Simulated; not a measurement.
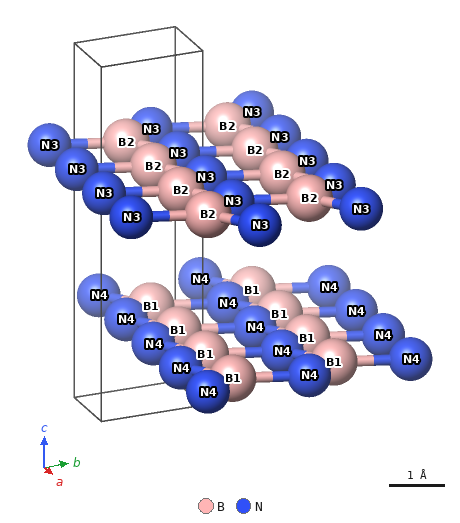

Reference structure: a symmetric starting cell of BN. Style: ball-and-stick. Shown: the cell of the calculation, repeated 4 × 2 × 1 with one cell outlined, slightly off an axis.

Theory: DFT PBEsol, scalar-relativistic, plane waves, PAW. Set-up: plane-wave cutoff 420 eV; k-point mesh 12 × 12 × 4; occupations gaussian; smearing width 0.02 eV; no spin polarisation.

Now this is done to it. All lengths are scaled by −1.7 % (volume −4.9 %), the atoms keeping their fractional coordinates. No relaxation follows. The starting cell wasn't computed here and needn't be at equilibrium, so the pressure needn't be due to the change alone.

> Predict the response.

The pressure is 13.9 GPa (not all of it need come from the change, since the unchanged cell can be under pressure at this level too). The principal stresses (compression positive) are 1.4 GPa along c and 20.1 GPa across it. All forces vanish by symmetry. Near-neighbour distances before and after: B–N 1.446 → 1.422 Å. The space group stays P6_3/mmc (No. 194).

Drawn alike, the variant:

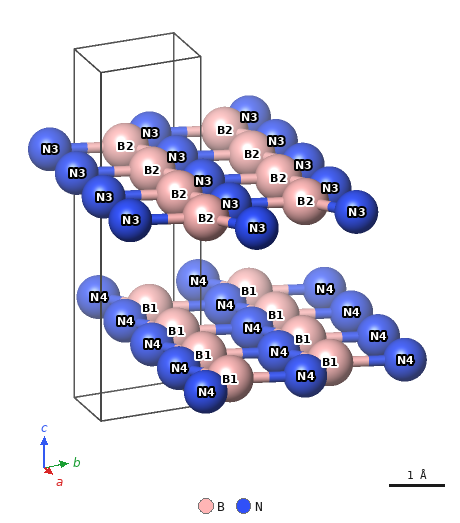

Timing: the PBEsol single point behind this (4 atoms in its input) took 2.6 s (wall time) on one thread (processor not recorded). Launch command: `dft run input.yaml --threads 1 --pin off --max-ram 1331MiB --backend cpu --events-out ev --progress --plain --runs-dir out`. The program was a development build.
